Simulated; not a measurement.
Field-gradient calculation of ZrO$_{2}$ (part 2 of 2)

ZrO$_{2}$ (P2₁/c, 12 atoms in the cell); DFT, PBE, plane-wave PAW, default files, scalar-relativistic, no spin polarisation; cutoff 420 eV, 5×5×5 k-mesh, Fermi–Dirac smearing of 0.01 eV. The structure derives from an entry of the Crystallography Open Database.

Geometry of the input (Å; fractional positions):
```
5.1420  0.0000  0.0000
0.0000  5.2087  0.0000
-0.8464  0.0000  5.2420
Zr 0.2751  0.0386  0.2090
Zr 0.7249  0.5386  0.2910
Zr 0.7249  0.9614  0.7910
Zr 0.2751  0.4614  0.7090
O  0.0734  0.3354  0.3421
O  0.9266  0.8354  0.1579
O  0.9266  0.6646  0.6579
O  0.0734  0.1646  0.8421
O  0.4506  0.7581  0.4795
O  0.5494  0.2581  0.0205
O  0.5494  0.2419  0.5205
O  0.4506  0.7419  0.9795
```

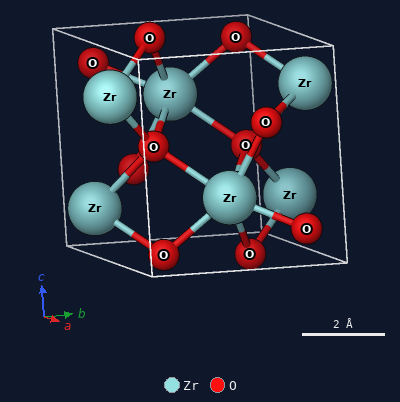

Figure 1. The structure (ball-and-stick view of the cell of the calculation, seen slightly off an axis).

Output, continued
```
  k-point 2: bands = ["-36.9263", "-36.9067", "-36.8785", "-36.8781", "-15.4660", "-15.4210", "-15.3570", "-15.3074", "-15.2763", "-15.0999", "-14.9744", "-14.9687", "-14.9496", "-14.9244", "-14.8840", "-14.8762", "-6.4830", "-6.0073", "-5.9076", "-5.8281", "-5.3615", "-5.2429", "-5.2348", "-5.0384", "5.9019", "6.1226", "6.2875", "6.4709", "6.9238", "6.9344", "7.0945", "7.1543", "7.1897", "7.8328", "7.8673", "8.0134", "8.0935", "8.4467", "8.4540", "8.9456", "8.9459", "9.1385", "9.2525", "9.7093", "9.8613", "9.9481", "10.0328", "10.1586", "14.7565", "14.9093", "15.0415", "15.1870", "16.0571", "16.0579", "16.5102", "16.5503", "16.5916", "16.6418", "17.2523", "17.4494"]
  k-point 38: bands = ["-36.9160", "-36.9060", "-36.8854", "-36.8818", "-15.5415", "-15.5076", "-15.4400", "-15.3700", "-15.1617", "-15.0599", "-14.9921", "-14.9553", "-14.9059", "-14.8847", "-14.8511", "-14.8287", "-6.3984", "-6.1657", "-5.9079", "-5.8476", "-5.3472", "-5.3021", "-5.0628", "-5.0374", "6.0729", "6.2344", "6.4438", "6.4763", "6.6090", "6.8513", "6.9720", "7.0502", "7.4719", "7.8067", "7.9641", "8.2387", "8.2763", "8.3688", "8.7333", "8.9576", "9.0349", "9.2648", "9.3412", "9.4027", "9.6337", "9.7298", "9.7878", "9.8887", "14.8159", "14.9278", "15.1399", "15.3590", "15.7690", "15.8239", "16.0134", "16.1590", "16.3671", "16.5852", "17.1679", "17.4368"]
--- Löwdin populations: 12 sites ---
  site symbol       q [e]
     0     Zr     10.5616
     1     Zr     10.5616
     2     Zr     10.5616
     3     Zr     10.5616
     4      O      6.6450
     5      O      6.6450
     6      O      6.6450
     7      O      6.6450
     8      O      6.6930
     9      O      6.6930
    10      O      6.6930
    11      O      6.6930
  spilling = 0.004180 (of n_electrons = 96.000000)
```

File populations.tsv
```
# site	symbol	l	j	q
# orbitals = lowdin
# n_electrons = 96.000000
# spilling = 0.004180
0	Zr	0_4S	-	1.951767
0	Zr	0_5S	-	0.408946
0	Zr	1_4P	-	5.979360
0	Zr	2_4D	-	2.221564
1	Zr	0_4S	-	1.951767
1	Zr	0_5S	-	0.408946
1	Zr	1_4P	-	5.979360
1	Zr	2_4D	-	2.221564
2	Zr	0_4S	-	1.951767
2	Zr	0_5S	-	0.408946
2	Zr	1_4P	-	5.979360
2	Zr	2_4D	-	2.221564
3	Zr	0_4S	-	1.951767
3	Zr	0_5S	-	0.408946
3	Zr	1_4P	-	5.979360
3	Zr	2_4D	-	2.221564
4	O	0_2S	-	1.710720
4	O	1_2P	-	4.934289
5	O	0_2S	-	1.710720
5	O	1_2P	-	4.934289
6	O	0_2S	-	1.710720
6	O	1_2P	-	4.934289
7	O	0_2S	-	1.710720
7	O	1_2P	-	4.934289
8	O	0_2S	-	1.718115
8	O	1_2P	-	4.974926
9	O	0_2S	-	1.718115
9	O	1_2P	-	4.974926
10	O	0_2S	-	1.718115
10	O	1_2P	-	4.974926
11	O	0_2S	-	1.718115
11	O	1_2P	-	4.974926
```

File rho_z.tsv
```
# z_ang	rho[e/angstrom^3]
# format = dft-planar-average/11
# lattice	5.142040000	0.000000000	0.000000000
# lattice	0.000000000	5.208690000	0.000000000
# lattice	-0.846444791	0.000000000	5.241990369
# sites	12
# site	40	1.237668243	0.201055434	1.095575987
# site	40	3.481149362	2.805400434	1.525419197
# site	40	3.057926966	5.007634566	4.146414382
# site	40	0.814445847	2.403289566	3.716571172
# site	8	0.087856973	1.746994626	1.793284905
# site	8	4.630960632	4.351339626	0.827710279
# site	8	4.207738236	3.461695374	3.448705464
# site	8	-0.335365422	0.857350374	4.414280090
# site	8	1.911132947	3.948707889	2.513534382
# site	8	2.807684658	1.344362889	0.107460803
# site	8	2.384462262	1.259982111	2.728455987
# site	8	1.487910551	3.864327111	5.134529566
0.000000	6.306072e-1
0.147497	6.151310e-1
0.294994	5.864470e-1
0.442491	5.821318e-1
0.589988	6.210335e-1
0.737485	6.867509e-1
0.884982	7.488535e-1
1.032479	7.886799e-1
1.179976	8.053346e-1
1.327473	8.085570e-1
1.474969	8.053346e-1
1.622466	7.886799e-1
1.769963	7.488535e-1
1.917460	6.867509e-1
2.064957	6.210335e-1
2.212454	5.821318e-1
2.359951	5.864470e-1
2.507448	6.151310e-1
2.654945	6.306072e-1
2.802442	6.151310e-1
2.949939	5.864470e-1
3.097436	5.821318e-1
3.244933	6.210335e-1
3.392430	6.867509e-1
3.539927	7.488535e-1
3.687424	7.886799e-1
3.834921	8.053346e-1
3.982418	8.085570e-1
4.129914	8.053346e-1
4.277411	7.886799e-1
4.424908	7.488535e-1
4.572405	6.867509e-1
4.719902	6.210335e-1
4.867399	5.821318e-1
5.014896	5.864470e-1
5.162393	6.151310e-1
```

File v_z.tsv
```
# z_ang	v_es[eV]	v_tot[eV]
# format = dft-planar-average/11
# xc	pbe
# density_cutoff_ev	1680
# datasets	Zr=:simpson_from_first_knot:soft	O=:simpson_from_first_knot:soft
# lattice	5.142040000	0.000000000	0.000000000
# lattice	0.000000000	5.208690000	0.000000000
# lattice	-0.846444791	0.000000000	5.241990369
# sites	12
# site	40	1.237668243	0.201055434	1.095575987
# site	40	3.481149362	2.805400434	1.525419197
# site	40	3.057926966	5.007634566	4.146414382
# site	40	0.814445847	2.403289566	3.716571172
# site	8	0.087856973	1.746994626	1.793284905
# site	8	4.630960632	4.351339626	0.827710279
# site	8	4.207738236	3.461695374	3.448705464
# site	8	-0.335365422	0.857350374	4.414280090
# site	8	1.911132947	3.948707889	2.513534382
# site	8	2.807684658	1.344362889	0.107460803
# site	8	2.384462262	1.259982111	2.728455987
# site	8	1.487910551	3.864327111	5.134529566
0.000000	8.504838e0	-2.019977e0
0.147497	8.424627e0	-2.159585e0
0.294994	7.950193e0	-2.782050e0
0.442491	7.178010e0	-3.750955e0
0.589988	6.112519e0	-5.026198e0
0.737485	4.687211e0	-6.695280e0
0.884982	3.080456e0	-8.542083e0
1.032479	1.702613e0	-1.012889e1
1.179976	7.978607e-1	-1.119895e1
1.327473	3.970845e-1	-1.165400e1
1.474969	7.978607e-1	-1.119895e1
1.622466	1.702613e0	-1.012889e1
1.769963	3.080456e0	-8.542083e0
1.917460	4.687211e0	-6.695280e0
2.064957	6.112519e0	-5.026198e0
2.212454	7.178010e0	-3.750955e0
2.359951	7.950193e0	-2.782050e0
2.507448	8.424627e0	-2.159585e0
2.654945	8.504838e0	-2.019977e0
2.802442	8.424627e0	-2.159585e0
2.949939	7.950193e0	-2.782050e0
3.097436	7.178010e0	-3.750955e0
3.244933	6.112519e0	-5.026198e0
3.392430	4.687211e0	-6.695280e0
3.539927	3.080456e0	-8.542083e0
3.687424	1.702613e0	-1.012889e1
3.834921	7.978607e-1	-1.119895e1
3.982418	3.970845e-1	-1.165400e1
4.129914	7.978607e-1	-1.119895e1
4.277411	1.702613e0	-1.012889e1
4.424908	3.080456e0	-8.542083e0
4.572405	4.687211e0	-6.695280e0
4.719902	6.112519e0	-5.026198e0
4.867399	7.178010e0	-3.750955e0
5.014896	7.950193e0	-2.782050e0
5.162393	8.424627e0	-2.159585e0
```

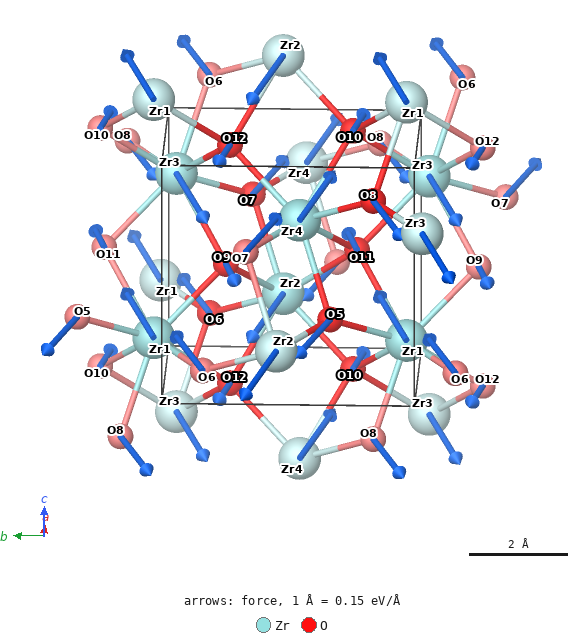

Figure 2. Forces on the atoms as blue arrows (ball-and-stick view of the cell of the calculation, seen at an oblique angle; neighbours outside the cell are drawn fainter; atoms are numbered from 1 in the order of the input). The largest act on all 4 Zr atoms (0.28 eV/Å); O5, O6, O7, O8 (0.26 eV/Å); O9, O10, O11, O12 (0.15 eV/Å). The geometry is not a stationary point of this energy.

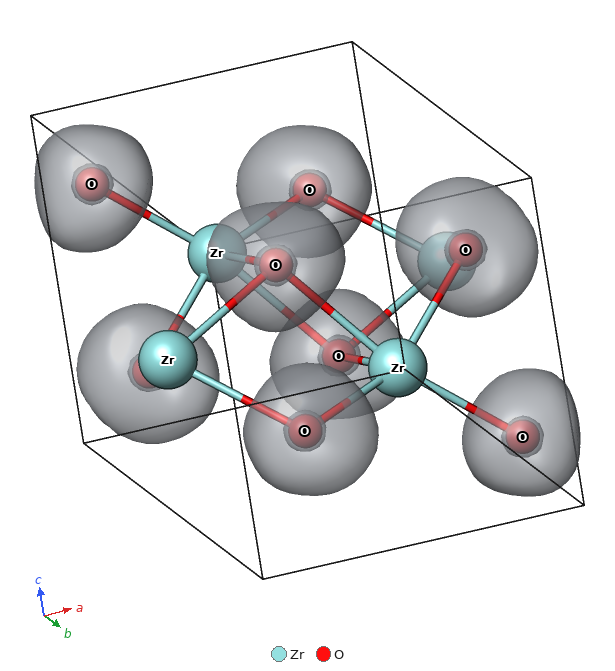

Figure 3. Isosurface of the ELF at 0.6 (grey), seen at an oblique angle. Only the valence region is drawn (cores and ρ < 0.01 e/Å³ removed). Sticks mark near contacts. The outline is the cell set on symmetry axes. Along the contacts the grid gives the following. Zr–O (2.05 Å): the ELF peaks at about 0.80 in the valence shell of O, 0.6 Å from its nucleus, and drops to about 0.25 between the two atoms. Zr–O (2.14 Å): the ELF peaks at about 0.85 in the valence shell of O, 0.6 Å from its nucleus, and drops to about 0.20 between the two atoms. In a PAW calculation such maps are meaningful between the atoms, not at the nuclei.

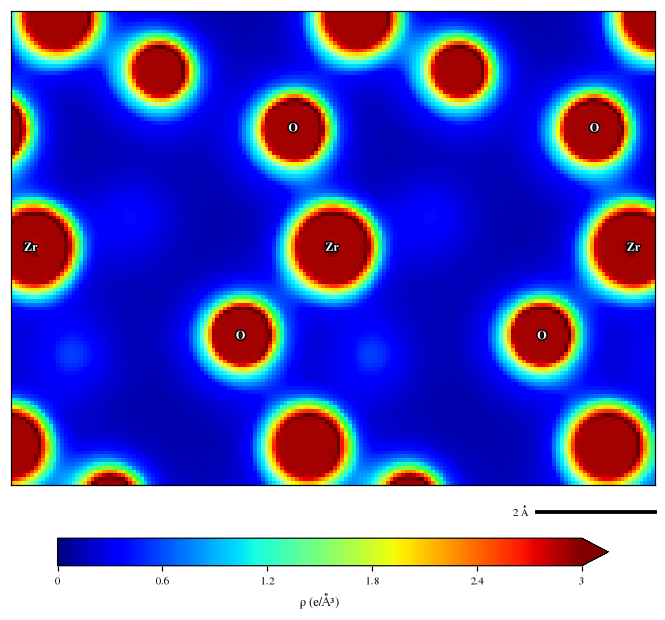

Figure 4. Valence charge density (pseudo) on the (011) plane of the conventional cell. Zr–O (2.14 Å): the density is about 0.61 e/Å³ at the midpoint. Away from the nuclei the density in this plane falls to 0.03 e/Å³ at its lowest.

Results in brief

| quantity | value |
| --- | --- |
| outcome | converged |
| space group (tolerance 0.01 Å) | P2₁/c (14) |
| electrons treated | 96 |
| free energy | −21296.0549 eV |
| Fermi energy | 12.387 eV |
| gap on the k-point mesh | 3.76 eV |
| pressure | 5.51 GPa |
| field gradient V_zz (10²¹ V/m²) | Zr 5.64, Zr 5.64, Zr 5.64, Zr 5.64, O 1.16, O 1.16, O 1.16, O 1.16 (the first 8 of 12 sites) |
| largest force (length of the vector) | 0.281 eV/Å |
| hardware | 1 thread of Arm Neoverse N1, 54 GiB of memory available, shared host |
| wall time | 63 s |
| peak memory | 0.55 GiB |

Remarks

The program warns: the field gradients leave out spin–orbit coupling. The cell is under a pressure of 5.5 GPa at this level, so it is not at its volume of zero pressure.
